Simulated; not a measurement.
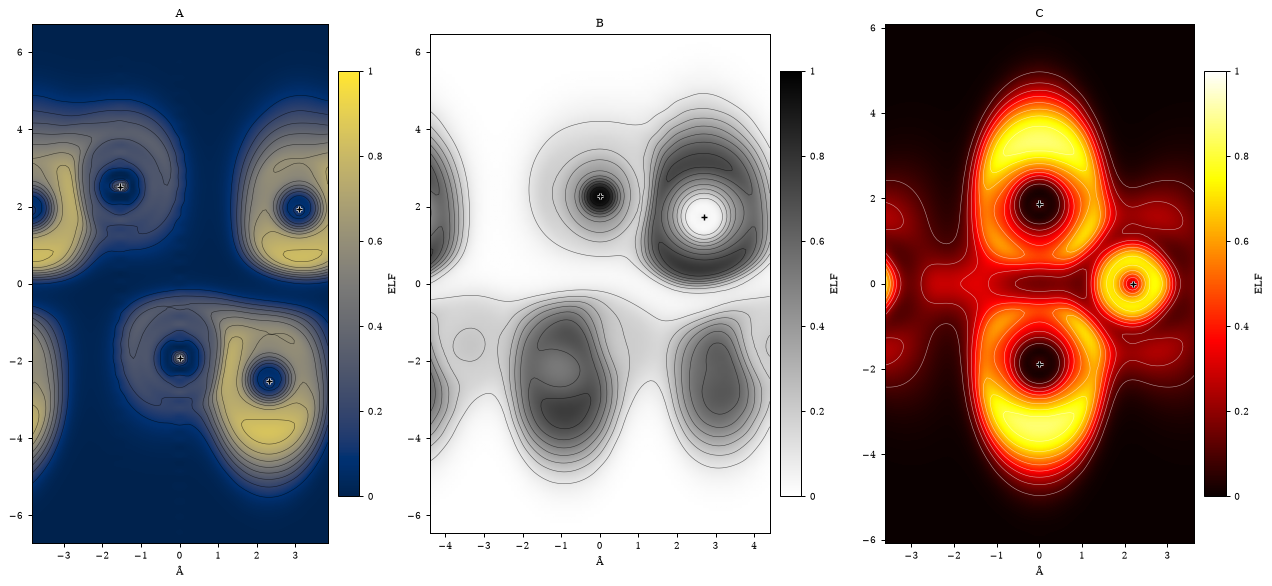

The electron localisation function of 3 systems, each on a plane through atoms (crosses mark nuclei in the plane).

Theory: DFT PBE+D3(BJ), scalar-relativistic, plane waves, PAW.

System 1: Te2Mo (slab), the (110) plane of the calculation cell, a cut from vacuum to vacuum. A point of a scan over the structure, not its minimum; not relaxed (largest force 1.7 eV/Å); computed without spin polarisation; PAW files of the earlier set (soft_1).

```cif
data_structure
_symmetry_space_group_name_H-M 'P 1'
_symmetry_Int_Tables_number 1
_cell_length_a 3.7840
_cell_length_b 3.7840
_cell_length_c 33.2699
_cell_angle_alpha 90.000
_cell_angle_beta 90.000
_cell_angle_gamma 120.000
_cell_volume 412.56
loop_
_atom_site_label
_atom_site_type_symbol
_atom_site_fract_x
_atom_site_fract_y
_atom_site_fract_z
_atom_site_occupancy
Te1 Te 0.33333 0.66667 0.44349 1
Mo1 Mo 0.66667 0.33333 0.50000 1
Te2 Te 0.33333 0.66667 0.55651 1
```

System 2: CdTe (slab), the (110) plane of the calculation cell, a cut from vacuum to vacuum. A point of a scan over the structure, not its minimum; PAW files of the earlier set (soft_1).

```yaml
crystal:
  lattice:
    - [4.67955, 0.00000, 0.00000]
    - [-2.33977, 4.05261, 0.00000]
    - [0.00000, 0.00000, 18.55991]
  atoms:
    - { symbol: Cd, position: [0.33333, 0.66667, 0.27612] }
    - { symbol: Te, position: [0.66667, 0.33333, 0.24246] }
    - { symbol: Cd, position: [0.00000, 0.44444, 0.48630] }
    - { symbol: Te, position: [0.33333, 0.11111, 0.45769] }
```

System 3: GaAs (slab), the (110) plane of the calculation cell, a cut from vacuum to vacuum. A point of a scan over the structure, not its minimum; PAW files of the earlier set (soft_1).

Match each panel to its system.

Panel A is system 3, GaAs: the plane holds Ga and As. Ga–As (2.40 Å): the ELF is about 0.70 at the midpoint. Panel B is system 2, CdTe: the plane holds Cd and Te. Cd–Te (2.75 Å): the ELF is about 0.50 at the midpoint. Panel C is system 1, Te2Mo: the plane holds Te and Mo. Te–Mo (2.88 Å): the ELF peaks at about 0.70 in the valence shell of Te, 1.3 Å from its nucleus, and is about 0.60 at the midpoint.

Wall-clock times: PBE+D3(BJ) single point (2 runs, 3 to 4 atoms), 23 to 30 s each; PBE+D3(BJ) relaxation (4 atoms), 3.8 min. They ran on one thread of Arm Neoverse V1. Launch command: `dft run input.yaml --threads 1 --pin off --max-ram 3072MiB --backend cpu --events-out ev --progress --plain --runs-dir out`. Each time covers all that its run computed. The hosts were shared, and the program was a development build.
